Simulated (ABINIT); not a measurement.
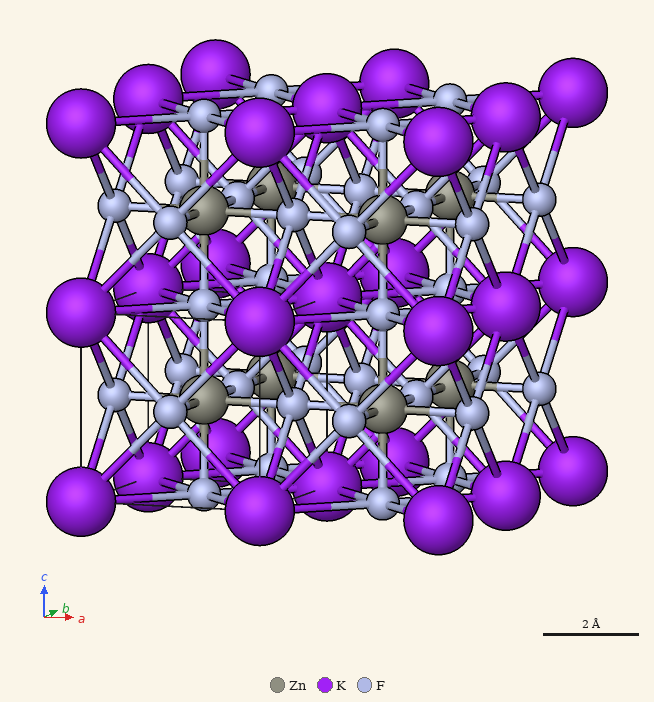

*The structure as given in the input (ball-and-stick view of the cell of the calculation, repeated 2 × 2 × 2, seen slightly off an axis). An atom can appear more than once, as a periodic image.*

Effective mass calculation of KZnF₃ (part 1 of 3)

System: KZnF₃ (Pm-3m, 5 atoms in the cell).
Method: Kohn-Sham DFT of a periodic cell, LDA, PseudoDojo NC SR LDA v0.4.1 standard, no spin polarisation (ABINIT 10.8.3).

The structure derives from an entry of the Crystallography Open Database.

**Log**
```
.Version 10.8.3 of ABINIT
 DATASET    1 : space group Pm -3 m (#221); Bravais cP (primitive cubic)
================================================================================
 Values of the parameters that define the memory need for DATASET  1.
     intxc =       0    ionmov =       0      iscf =       7    lmnmax =       6
     lnmax =       6     mgfft =      45  mpssoang =       3    mqgrid =    3001
     natom =       5  nloc_mem =       1    nspden =       1   nspinor =       1
    nsppol =       1      nsym =      48    n1xccc =    2501    ntypat =       3
    occopt =       1   xclevel =       1
       mpw =        5445          nfft =       91125          nkpt =          10
================================================================================
================================================================================

 DATASET    2 : space group Pm -3 m (#221); Bravais cP (primitive cubic)
================================================================================
 Values of the parameters that define the memory need for DATASET  2.
     intxc =       0    ionmov =       0      iscf =      -2    lmnmax =       6
     lnmax =       6     mgfft =      45  mpssoang =       3    mqgrid =    3001
     natom =       5  nloc_mem =       1    nspden =       1   nspinor =       1
    nsppol =       1      nsym =      48    n1xccc =    2501    ntypat =       3
    occopt =       1   xclevel =       1
       mpw =        5449          nfft =       91125          nkpt =           2
================================================================================
================================================================================

 DATASET    3 : space group Pm -3 m (#221); Bravais cP (primitive cubic)
================================================================================
 Values of the parameters that define the memory need for DATASET  3 (RF).
     intxc =       0      iscf =      -3    lmnmax =      18     lnmax =       6
     mgfft =      45  mpssoang =       3    mqgrid =    3001     natom =       5
  nloc_mem =       1    nspden =       1   nspinor =       1    nsppol =       1
      nsym =      48    n1xccc =    2501    ntypat =       3    occopt =       1
   xclevel =       1
      nfft =       91125          nkpt =           2
================================================================================
================================================================================

--------------------------------------------------------------------------------
------------- Echo of variables that govern the present computation ------------
--------------------------------------------------------------------------------
 -outvars: echo values of preprocessed input variables --------
            acell      7.6533908099E+00  7.6533908099E+00  7.6533908099E+00 Bohr
              amu      6.53900000E+01  3.90983000E+01  1.89984032E+01
           diemac      6.00000000E+00
             ecut      4.00000000E+01 Hartree
           getden1          0
           getden2          1
           getden3          1
           getwfk1          0
           getwfk2          0
           getwfk3          2
             iscf1          7
             iscf2         -2
             iscf3         -3
              ixc           7
           jdtset        1    2    3
           kptopt1          1
           kptopt2          0
           kptopt3          0
         kptrlatt        5    0    0      0    5    0      0    0    5
          kptrlen1     3.82669540E+01
          kptrlen2     3.00000000E+01
          kptrlen3     3.00000000E+01
            natom           5
            nband1         25
            nband2         30
            nband3         30
           nbdbuf1          0
           nbdbuf2          2
           nbdbuf3          2
           ndtset           3
            ngfft          45      45      45
             nkpt1         10
             nkpt2          2
             nkpt3          2
             nqpt1          0
             nqpt2          0
             nqpt3          1
            nstep1         80
            nstep2        200
            nstep3        200
             nsym          48
           ntypat           3
        optdriver1          0
        optdriver2          0
        optdriver3          1
           prtden1          1
           prtden2          1
           prtden3          0
        prtebands           0
           prteig           0
            prtwf1          0
            prtwf2          1
            prtwf3          0
           rfelfd1          0
           rfelfd2          0
           rfelfd3          2
           shiftk1     0.00000000E+00  0.00000000E+00  0.00000000E+00
           shiftk2     5.00000000E-01  5.00000000E-01  5.00000000E-01
           shiftk3     5.00000000E-01  5.00000000E-01  5.00000000E-01
          spgroup         221
           tolvrs1     1.00000000E-14
           tolvrs2     0.00000000E+00
           tolvrs3     0.00000000E+00
           tolwfr1     0.00000000E+00
           tolwfr2     1.00000000E-20
           tolwfr3     1.00000000E-20
            typat      1  2  3  3  3
           useylm1          0
           useylm2          0
           useylm3          1
           xangst      2.0250000000E+00  2.0250000000E+00  2.0250000000E+00
                       0.0000000000E+00  0.0000000000E+00  0.0000000000E+00
                       2.0250000000E+00  0.0000000000E+00  2.0250000000E+00
                       0.0000000000E+00  2.0250000000E+00  2.0250000000E+00
                       2.0250000000E+00  2.0250000000E+00  0.0000000000E+00
            xcart      3.8266954050E+00  3.8266954050E+00  3.8266954050E+00
                       0.0000000000E+00  0.0000000000E+00  0.0000000000E+00
                       3.8266954050E+00  0.0000000000E+00  3.8266954050E+00
                       0.0000000000E+00  3.8266954050E+00  3.8266954050E+00
                       3.8266954050E+00  3.8266954050E+00  0.0000000000E+00
             xred      5.0000000000E-01  5.0000000000E-01  5.0000000000E-01
                       0.0000000000E+00  0.0000000000E+00  0.0000000000E+00
                       5.0000000000E-01  0.0000000000E+00  5.0000000000E-01
                       0.0000000000E+00  5.0000000000E-01  5.0000000000E-01
                       5.0000000000E-01  5.0000000000E-01  0.0000000000E+00
            znucl       30.00000   19.00000    9.00000

================================================================================

 chkinp: Checking input parameters for consistency, jdtset=   1.

 chkinp: Checking input parameters for consistency, jdtset=   2.

 chkinp: Checking input parameters for consistency, jdtset=   3.

================================================================================
== DATASET  1 ==================================================================

--- !DatasetInfo
iteration_state: {dtset: 1, }
dimensions: {natom: 5, nkpt: 10, mband: 25, nsppol: 1, nspinor: 1, nspden: 1, mpw: 5445, }
cutoff_energies: {ecut:  40.0, pawecutdg:  -1.0, }
electrons: {nelect:   5.00000000E+01, charge:   0.00000000E+00, occopt:   1.00000000E+00, tsmear:   1.00000000E-02, }
meta: {optdriver: 0, ionmov: 0, optcell: 0, iscf: 7, paral_kgb: 0, }
...

 Exchange-correlation functional for the present dataset will be:
  LDA: Perdew-Wang 92 LSD fit to Ceperley-Alder data - ixc=7
  J.P.Perdew and Y.Wang, PRB 45, 13244 (1992)

 Real(R)+Recip(G) space primitive vectors, cartesian coordinates (Bohr,Bohr^-1):
 R(1)=  7.6533908  0.0000000  0.0000000  G(1)=  0.1306610  0.0000000  0.0000000
 R(2)=  0.0000000  7.6533908  0.0000000  G(2)=  0.0000000  0.1306610  0.0000000
 R(3)=  0.0000000  0.0000000  7.6533908  G(3)=  0.0000000  0.0000000  0.1306610
 Unit cell volume ucvol=  4.4829270E+02 bohr^3
 Angles (23,13,12)=  9.00000000E+01  9.00000000E+01  9.00000000E+01 degrees

 getcut: wavevector=  0.0000  0.0000  0.0000  ngfft=  45  45  45
         ecut(hartree)=     40.000   => boxcut(ratio)=   2.01931

--- Pseudopotential description ------------------------------------------------
- pspini: atom type   1  psp file is ./Zn.upf
  30.00000  20.00000  180309                  znucl, zion, pspdat
12 -1012 2 -1 1296                            pspcod,pspxc,lmax,lloc,mmax
     nproj     2     2     2

- pspini: atom type   2  psp file is ./K.upf
  19.00000   9.00000  180309                  znucl, zion, pspdat
12 -1012 2 -1 2170                            pspcod,pspxc,lmax,lloc,mmax
     nproj     2     2     2

- pspini: atom type   3  psp file is ./F.upf
   9.00000   7.00000  201202                  znucl, zion, pspdat
12 -1012 2 -1 824                             pspcod,pspxc,lmax,lloc,mmax
     nproj     2     2     1

   2.48925671E+03                                ecore*ucvol(ha*bohr**3)
--------------------------------------------------------------------------------

================================================================================

--- !BeginCycle
iteration_state: {dtset: 1, }
solver: {iscf: 7, nstep: 80, nline: 4, wfoptalg: 0, }
tolerances: {tolvrs: 1.00E-14, }
...

     iter   Etot(hartree)      deltaE(h)  residm     vres2
 ETOT  1  -299.08677229412    -2.991E+02 2.830E-01 4.471E+04
 ETOT  2  -291.42291011959     7.664E+00 4.336E-01 1.083E+05
 ETOT  3  -309.36135391410    -1.794E+01 4.033E-01 1.470E+04
 ETOT  4  -311.95220158856    -2.591E+00 2.261E-01 4.725E+03
 ETOT  5  -312.44958446002    -4.974E-01 1.637E-01 2.787E+03
 ETOT  6  -312.67539127372    -2.258E-01 1.875E-02 1.005E+03
 ETOT  7  -312.68101432881    -5.623E-03 5.842E-03 1.067E+03
 ETOT  8  -312.68622806467    -5.214E-03 1.350E-02 1.036E+03
 ETOT  9  -312.74452802332    -5.830E-02 5.482E-04 4.836E+02
 ETOT 10  -312.79393577472    -4.941E-02 1.388E-02 1.968E+00
 ETOT 11  -312.79423504975    -2.993E-04 1.753E-05 5.192E-01
 ETOT 12  -312.79438304520    -1.480E-04 1.478E-05 6.760E-02
 ETOT 13  -312.79439062589    -7.581E-06 4.397E-07 7.827E-03
 ETOT 14  -312.79439128385    -6.580E-07 8.261E-08 6.055E-04
 ETOT 15  -312.79439141348    -1.296E-07 1.588E-09 3.139E-04
 ETOT 16  -312.79439155111    -1.376E-07 4.770E-09 2.126E-05
 ETOT 17  -312.79439155770    -6.591E-09 3.405E-10 1.892E-07
 ETOT 18  -312.79439155778    -7.907E-11 2.239E-12 3.886E-09
 ETOT 19  -312.79439155781    -2.518E-11 1.354E-13 8.087E-11
 ETOT 20  -312.79439155778     3.240E-11 2.887E-15 2.793E-11
 ETOT 21  -312.79439155779    -1.398E-11 4.275E-16 7.700E-13
 ETOT 22  -312.79439155776     2.899E-11 2.506E-17 7.016E-15

 At SCF step   22       vres2   =  7.02E-15 < tolvrs=  1.00E-14 =>converged.

 Cartesian components of stress tensor (hartree/bohr^3)
  sigma(1 1)=  1.78292932E-04  sigma(3 2)=  0.00000000E+00
  sigma(2 2)=  1.78292932E-04  sigma(3 1)=  0.00000000E+00
  sigma(3 3)=  1.78292932E-04  sigma(2 1)=  0.00000000E+00

--- !ResultsGS
iteration_state: {dtset: 1, }
comment   : Summary of ground state results
lattice_vectors:
- [  7.6533908,   0.0000000,   0.0000000, ]
- [  0.0000000,   7.6533908,   0.0000000, ]
- [  0.0000000,   0.0000000,   7.6533908, ]
lattice_lengths: [   7.65339,    7.65339,    7.65339, ]
lattice_angles: [ 90.000,  90.000,  90.000, ] # degrees, (23, 13, 12)
lattice_volume:   4.4829270E+02
convergence: {deltae:  2.899E-11, res2:  7.016E-15, residm:  2.506E-17, diffor: null, }
etotal    :  -3.12794392E+02
entropy   :   0.00000000E+00
fermie    :   5.02896009E-02
cartesian_stress_tensor: # hartree/bohr^3
- [  1.78292932E-04,   0.00000000E+00,   0.00000000E+00, ]
- [  0.00000000E+00,   1.78292932E-04,   0.00000000E+00, ]
- [  0.00000000E+00,   0.00000000E+00,   1.78292932E-04, ]
pressure_GPa:  -5.2456E+00
xred      :
- [  5.0000E-01,   5.0000E-01,   5.0000E-01, Zn]
- [  0.0000E+00,   0.0000E+00,   0.0000E+00,  K]
- [  5.0000E-01,   0.0000E+00,   5.0000E-01,  F]
- [  0.0000E+00,   5.0000E-01,   5.0000E-01,  F]
- [  5.0000E-01,   5.0000E-01,   0.0000E+00,  F]
cartesian_forces: # hartree/bohr
- [ -0.00000000E+00,  -0.00000000E+00,  -0.00000000E+00, ]
- [ -0.00000000E+00,  -0.00000000E+00,  -0.00000000E+00, ]
- [ -0.00000000E+00,  -0.00000000E+00,  -0.00000000E+00, ]
- [ -0.00000000E+00,  -0.00000000E+00,  -0.00000000E+00, ]
- [ -0.00000000E+00,  -0.00000000E+00,  -0.00000000E+00, ]
force_length_stats: {min:   0.00000000E+00, max:   0.00000000E+00, mean:   0.00000000E+00, }
...

 Integrated electronic density in atomic spheres:
 ------------------------------------------------
 Atom  Sphere_radius  Integrated_density
    1        2.00000         18.08211789
    2        2.00000          6.91957884
    3        2.00000          7.03627324
    4        2.00000          7.03627324
    5        2.00000          7.03627324
================================================================================

 ----iterations are completed or convergence reached----
```

Time and hardware: the ABINIT run behind this (5 atoms in its input) took 2.6 min of wall time on one thread of Arm Neoverse V2. Command: `abinit run.abi > log 2>&1`. The host was shared, so the time is rough.
